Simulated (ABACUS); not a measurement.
# Geometry relaxation, with input and output: Mo (part 2 of 2)

Continued. System: Mo (Im-3m, 1 atom in the cell). Method: Kohn-Sham DFT of a periodic cell, revTPSS, SG15 ONCV 1.2 PBE, no spin polarisation (ABACUS 3.10.1); cutoff 1278.93 eV, 8×8×8 k-mesh, fermi-dirac of 0.05 eV. The structure derives from a Materials Project entry.

Geometry of the input (Å; fractional positions):
```
-1.5838  1.5838  1.5838
1.5838  -1.5838  1.5838
1.5838  1.5838  -1.5838
Mo 0.0000  0.0000  0.0000
```

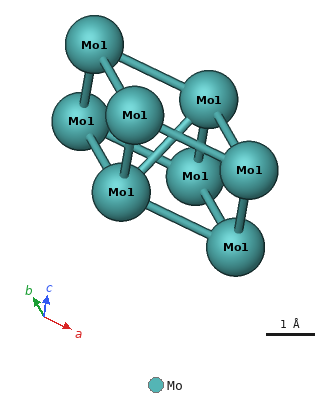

**Figure 1.** The geometry at step 2 of the log (ball-and-stick view of the cell of the calculation, seen at an oblique angle; atoms are numbered from 1 in the order of the input).

**What the program printed, continued**
```
----------------------------------------------------------
 E_KohnSham     -137.0247622507      -1864.3175337052
 E_KS(sigma->0) -137.0245303461      -1864.3143784814
 E_Harris       -137.0246875976      -1864.3165179973
 E_band         -4.4877155269        -61.0585021693
 E_one_elec     -20.7110308536       -281.7880310629
 E_Hartree      18.3208597130        249.2680843561
 E_xc           -15.4730761886       -210.5220017524
 E_Ewald        -119.1610511124      -1621.2692747985
 E_entropy(-TS) -0.0004638092        -0.0063104476
 E_descf        0.0000000000         0.0000000000
 E_exx          0.0000000000         0.0000000000
 E_Fermi        1.5256711511         20.7578209298
----------------------------------------------------------

 charge density convergence is achieved
 final etot is -1864.3175337 eV
 EFERMI = 20.75782093 eV

 STATE ENERGY(eV) AND OCCUPATIONS    NSPIN == 1
[... levels at 8 further k points ...]

------------------------------------------------------------------------------------------
 TOTAL-FORCE (eV/Angstrom)
------------------------------------------------------------------------------------------
                       Mo1         0.0000000000         0.0000000000         0.0000000000
------------------------------------------------------------------------------------------

----------------------------------------------------------------
 TOTAL-STRESS (KBAR)
----------------------------------------------------------------
       -67.8029259958         0.0000000000         0.0000000000
         0.0000000000       -67.8029259958        -0.0000000000
        -0.0000000000        -0.0000000000       -67.8029259958
----------------------------------------------------------------
 TOTAL-PRESSURE: -67.802926 KBAR

 Largest gradient in force is 0.000000 eV/A.
 Threshold is 0.005000 eV/A.

 Largest gradient in stress is 67.802926 kbar.
 Threshold is 0.200000 kbar.

 Relaxation is not converged yet!
CARTESIAN COORDINATES ( UNIT =       1.889726124600 Bohr ).
    atom                   x                   y                   z     mag                  vx                  vy                  vz
tauc_Mo1            0.0000000000        0.0000000000        0.0000000000  0.0000        0.0000000000        0.0000000000        0.0000000000

                          Volume (Bohr^3) = 96.783339
                             Volume (A^3) = 14.341794

 Lattice vectors: (Cartesian coordinate: in unit of a_0)
            -1.530552           +1.530552           +1.530552
            +1.530552           -1.530552           +1.530552
            +1.530552           +1.530552           -1.530552
 Reciprocal vectors: (Cartesian coordinate: in unit of 2 pi/a_0)
            +0.000000           +0.326680           +0.326680
            +0.326680           +0.000000           +0.326680
            +0.326680           +0.326680           +0.000000

 -------------------------------------------
 STEP OF RELAXATION : 2
 -------------------------------------------

[... set-up of the moved cell ...]

 PW ALGORITHM --------------- ION=   2  ELEC=   1--------------------------------
 Notice: Threshold on eigenvalues was too large.
 hsover_error=0.140000 > DRHO=0.001124
 Origin diag ethr = 0.010000
 New diag ethr = 0.000008

 Density error is 0.000637619206
                          Error Threshold = 0.000008029944
----------------------------------------------------------
     Energy           Rydberg                 eV
----------------------------------------------------------
 E_KohnSham     -137.0180601392      -1864.2263467996
 E_Harris       -136.7961011097      -1861.2064392760
 E_Fermi        1.7254113565         23.4754258420
----------------------------------------------------------

[... 3 further cycles ...]
 PW ALGORITHM --------------- ION=   2  ELEC=   5--------------------------------

 Density error is 0.000000003097
                          Error Threshold = 0.000000004301
----------------------------------------------------------
     Energy           Rydberg                 eV
----------------------------------------------------------
 E_KohnSham     -137.0194173718      -1864.2448128962
 E_KS(sigma->0) -137.0191113408      -1864.2406491313
 E_Harris       -137.0196725256      -1864.2482844416
 E_band         -1.8820192340        -25.6061853275
 E_one_elec     -14.9129103585       -202.9005546390
 E_Hartree      16.8188499855        228.8321936102
 E_xc           -15.6173504010       -212.4849531159
 E_Ewald        -123.3073945359      -1677.6831712218
 E_entropy(-TS) -0.0006120619        -0.0083275297
 E_descf        0.0000000000         0.0000000000
 E_exx          0.0000000000         0.0000000000
 E_Fermi        1.7212033492         23.4181729661
----------------------------------------------------------

 charge density convergence is achieved
 final etot is -1864.24481289616 eV
 EFERMI = 23.41817296607 eV

 STATE ENERGY(eV) AND OCCUPATIONS    NSPIN == 1
[... levels at 8 further k points ...]

------------------------------------------------------------------------------------------
 TOTAL-FORCE (eV/Angstrom)
------------------------------------------------------------------------------------------
                       Mo1         0.0000000000         0.0000000000         0.0000000000
------------------------------------------------------------------------------------------

----------------------------------------------------------------
 TOTAL-STRESS (KBAR)
----------------------------------------------------------------
       243.7053998260        -0.0000000000        -0.0000000000
        -0.0000000000       243.7053998260         0.0000000000
         0.0000000000         0.0000000000       243.7053998260
----------------------------------------------------------------
 TOTAL-PRESSURE: 243.705400 KBAR

 Largest gradient in force is 0.000000 eV/A.
 Threshold is 0.005000 eV/A.

 Largest gradient in stress is 243.705400 kbar.
 Threshold is 0.200000 kbar.

 Relaxation is not converged yet!
CARTESIAN COORDINATES ( UNIT =       1.889726124600 Bohr ).
    atom                   x                   y                   z     mag                  vx                  vy                  vz
tauc_Mo1            0.0000000000        0.0000000000        0.0000000000  0.0000        0.0000000000        0.0000000000        0.0000000000

                          Volume (Bohr^3) = 104.572328
                             Volume (A^3) = 15.496002

 Lattice vectors: (Cartesian coordinate: in unit of a_0)
            -1.570556           +1.570556           +1.570556
            +1.570556           -1.570556           +1.570556
            +1.570556           +1.570556           -1.570556
 Reciprocal vectors: (Cartesian coordinate: in unit of 2 pi/a_0)
            +0.000000           +0.318359           +0.318359
            +0.318359           +0.000000           +0.318359
            +0.318359           +0.318359           +0.000000

 -------------------------------------------
 STEP OF RELAXATION : 3
 -------------------------------------------

[... set-up of the moved cell ...]

 PW ALGORITHM --------------- ION=   3  ELEC=   1--------------------------------
 Notice: Threshold on eigenvalues was too large.
 hsover_error=0.140000 > DRHO=0.002307
 Origin diag ethr = 0.010000
 New diag ethr = 0.000016

 Density error is 0.001564598183
                          Error Threshold = 0.000016481633
----------------------------------------------------------
     Energy           Rydberg                 eV
----------------------------------------------------------
 E_KohnSham     -137.0243631383      -1864.3121035014
 E_Harris       -137.3057740222      -1868.1408950019
 E_Fermi        1.5738081104         21.4127578603
----------------------------------------------------------

[... 4 further cycles ...]
 PW ALGORITHM --------------- ION=   3  ELEC=   6--------------------------------

 Density error is 0.000000000225
                          Error Threshold = 0.000000000101
----------------------------------------------------------
     Energy           Rydberg                 eV
----------------------------------------------------------
 E_KohnSham     -137.0254141458      -1864.3264031931
 E_KS(sigma->0) -137.0251717306      -1864.3231049643
 E_Harris       -137.0253340441      -1864.3253133532
 E_band         -3.8667068122        -52.6092451409
 E_one_elec     -19.2987417149       -262.5728515532
 E_Hartree      17.9474501489        244.1875865954
 E_xc           -15.5070499095       -210.9842379392
 E_Ewald        -120.1665878398      -1634.9503038384
 E_entropy(-TS) -0.0004848305        -0.0065964577
 E_descf        0.0000000000         0.0000000000
 E_exx          0.0000000000         0.0000000000
 E_Fermi        1.5719419826         21.3873678886
----------------------------------------------------------

 charge density convergence is achieved
 final etot is -1864.32640319312 eV
 EFERMI = 21.38736788858 eV

 STATE ENERGY(eV) AND OCCUPATIONS    NSPIN == 1
[... levels at 8 further k points ...]

------------------------------------------------------------------------------------------
 TOTAL-FORCE (eV/Angstrom)
------------------------------------------------------------------------------------------
                       Mo1         0.0000000000         0.0000000000         0.0000000000
------------------------------------------------------------------------------------------

----------------------------------------------------------------
 TOTAL-STRESS (KBAR)
----------------------------------------------------------------
        -2.4532084559        -0.0000000000        -0.0000000000
        -0.0000000000        -2.4532084559         0.0000000000
         0.0000000000         0.0000000000        -2.4532084559
----------------------------------------------------------------
 TOTAL-PRESSURE: -2.453208 KBAR

 Largest gradient in force is 0.000000 eV/A.
 Threshold is 0.005000 eV/A.

 Largest gradient in stress is 2.453208 kbar.
 Threshold is 0.200000 kbar.

 Relaxation is not converged yet!
CARTESIAN COORDINATES ( UNIT =       1.889726124600 Bohr ).
    atom                   x                   y                   z     mag                  vx                  vy                  vz
tauc_Mo1            0.0000000000        0.0000000000        0.0000000000  0.0000        0.0000000000        0.0000000000        0.0000000000

                          Volume (Bohr^3) = 104.486376
                             Volume (A^3) = 15.483265

 Lattice vectors: (Cartesian coordinate: in unit of a_0)
            -1.570125           +1.570125           +1.570125
            +1.570125           -1.570125           +1.570125
            +1.570125           +1.570125           -1.570125
 Reciprocal vectors: (Cartesian coordinate: in unit of 2 pi/a_0)
            +0.000000           +0.318446           +0.318446
            +0.318446           +0.000000           +0.318446
            +0.318446           +0.318446           +0.000000

 -------------------------------------------
 STEP OF RELAXATION : 4
 -------------------------------------------

[... set-up of the moved cell ...]

 PW ALGORITHM --------------- ION=   4  ELEC=   1--------------------------------
 Notice: Threshold on eigenvalues was too large.
 hsover_error=0.140000 > DRHO=0.000221
 Origin diag ethr = 0.010000
 New diag ethr = 0.000002

 Density error is 0.000223944982
                          Error Threshold = 0.000001576428
----------------------------------------------------------
     Energy           Rydberg                 eV
----------------------------------------------------------
 E_KohnSham     -137.0253619358      -1864.3256928387
 E_Harris       -136.9276484290      -1862.9962323747
 E_Fermi        1.5712572804         21.3780520375
----------------------------------------------------------

[... 2 further cycles ...]
 PW ALGORITHM --------------- ION=   4  ELEC=   4--------------------------------

 Density error is 0.000000002203
                          Error Threshold = 0.000000002579
----------------------------------------------------------
     Energy           Rydberg                 eV
----------------------------------------------------------
 E_KohnSham     -137.0254149721      -1864.3264144353
 E_KS(sigma->0) -137.0251722544      -1864.3231120909
 E_Harris       -137.0252921624      -1864.3247435230
 E_band         -3.8462727055        -52.3312248565
 E_one_elec     -19.2525600377       -261.9445175993
 E_Hartree      17.9353375316        244.0227859829
 E_xc           -15.5081777744       -210.9995833281
 E_Ewald        -120.1995292562      -1635.3984948020
 E_entropy(-TS) -0.0004854355        -0.0066046888
 E_descf        0.0000000000         0.0000000000
 E_exx          0.0000000000         0.0000000000
 E_Fermi        1.5734650012         21.4080896201
----------------------------------------------------------

 charge density convergence is achieved
 final etot is -1864.32641443531 eV
 EFERMI = 21.40808962015 eV

 STATE ENERGY(eV) AND OCCUPATIONS    NSPIN == 1
 1/8 kpoint (Cartesian) = 0.00000 0.00000 0.00000 (1601 pws)
       1     -40.261085       0.003906
       2     -13.330567       0.003906
       3     -13.330567       0.003906
       4     -13.330567       0.003906
       5      14.205437       0.003906
       6      20.140512       0.003906
       7      20.140512       0.003906
       8      20.140512       0.003906
       9      23.279658       0.000000
      10      23.279658       0.000000
      11      36.532833       0.000000

 2/8 kpoint (Cartesian) = 0.03981 -0.03981 0.00000 (1633 pws)
       1     -40.221767       0.046875
       2     -13.554846       0.046875
       3     -13.400151       0.046875
       4     -13.332247       0.046875
       5      14.869476       0.046875
       6      19.765581       0.046875
       7      20.045745       0.046875
       8      20.798039       0.046875
       9      22.828189       0.000000
      10      23.300082       0.000000
      11      36.952273       0.000000

 3/8 kpoint (Cartesian) = 0.07961 -0.07961 0.00000 (1633 pws)
       1     -40.125733       0.046875
       2     -14.076051       0.046875
       3     -13.564716       0.046875
       4     -13.336435       0.046875
       5      16.178099       0.046875
       6      18.973920       0.046875
       7      19.925286       0.046875
       8      22.619686       0.000000
       9      22.727590       0.000000
      10      23.452456       0.000000
      11      36.484521       0.000000

 4/8 kpoint (Cartesian) = 0.11942 -0.11942 0.00000 (1639 pws)
       1     -40.028077       0.046875
       2     -14.572367       0.046875
       3     -13.724694       0.046875
       4     -13.340819       0.046875
       5      16.316238       0.046875
       6      18.297444       0.046875
       7      21.492048       0.007369
       8      23.235892       0.000000
       9      23.778154       0.000000
      10      25.024252       0.000000
      11      34.499695       0.000000

 5/8 kpoint (Cartesian) = 0.15922 0.15922 0.31845 (1638 pws)
       1     -39.987135       0.023438
       2     -14.771574       0.023438
       3     -13.789685       0.023438
       4     -13.342693       0.023438
       5      16.088372       0.023438
       6      18.042462       0.023438
       7      23.089783       0.000000
       8      23.309312       0.000000
       9      23.981873       0.000000
      10      26.384808       0.000000
      11      33.356436       0.000000

 6/8 kpoint (Cartesian) = 0.07961 -0.03981 -0.03981 (1644 pws)
       1     -40.154038       0.093750
       2     -13.911360       0.093750
       3     -13.483613       0.093750
       4     -13.385044       0.093750
       5      15.964875       0.093750
       6      19.392886       0.093750
       7      19.464788       0.093750
       8      22.226090       0.000000
       9      22.393037       0.000000
      10      23.586680       0.000000
      11      37.672494       0.000000

[... levels at 2 further k points ...]

------------------------------------------------------------------------------------------
 TOTAL-FORCE (eV/Angstrom)
------------------------------------------------------------------------------------------
                       Mo1         0.0000000000         0.0000000000         0.0000000000
------------------------------------------------------------------------------------------

----------------------------------------------------------------
 TOTAL-STRESS (KBAR)
----------------------------------------------------------------
        -0.1259140182        -0.0000000000        -0.0000000000
        -0.0000000000        -0.1259140182         0.0000000000
         0.0000000000         0.0000000000        -0.1259140182
----------------------------------------------------------------
 TOTAL-PRESSURE: -0.125914 KBAR

 Largest gradient in force is 0.000000 eV/A.
 Threshold is 0.005000 eV/A.

 Largest gradient in stress is 0.125914 kbar.
 Threshold is 0.200000 kbar.

 Relaxation is converged!

 --------------------------------------------
 !FINAL_ETOT_IS -1864.3264144353081520 eV
 --------------------------------------------
```

**Trajectory as extended XYZ (Å, eV, eV/Å), 4 frames, from step=0 to step=3**
```
1
Lattice="-1.5838 1.5838 1.5838 1.5838 -1.5838 1.5838 1.5838 1.5838 -1.5838" Properties=species:S:1:pos:R:3:forces:R:3 step=0 energy=-1864.31753 pressure_GPa=-6.78
Mo    0.0000    0.0000    0.0000    0.0000   0.0000   0.0000
1
Lattice="-1.5306 1.5306 1.5306 1.5306 -1.5306 1.5306 1.5306 1.5306 -1.5306" Properties=species:S:1:pos:R:3:forces:R:3 step=1 energy=-1864.24481 pressure_GPa=24.37
Mo    0.0000    0.0000    0.0000    0.0000   0.0000   0.0000
1
Lattice="-1.5706 1.5706 1.5706 1.5706 -1.5706 1.5706 1.5706 1.5706 -1.5706" Properties=species:S:1:pos:R:3:forces:R:3 step=2 energy=-1864.32640 pressure_GPa=-0.25
Mo    0.0000    0.0000    0.0000    0.0000   0.0000   0.0000
1
Lattice="-1.5701 1.5701 1.5701 1.5701 -1.5701 1.5701 1.5701 1.5701 -1.5701" Properties=species:S:1:pos:R:3:forces:R:3 step=3 energy=-1864.32641 pressure_GPa=-0.01
Mo    0.0000    0.0000    0.0000    0.0000   0.0000   0.0000
```

The command was `OMP_NUM_THREADS=1 mpirun -np 4 abacus > log`.
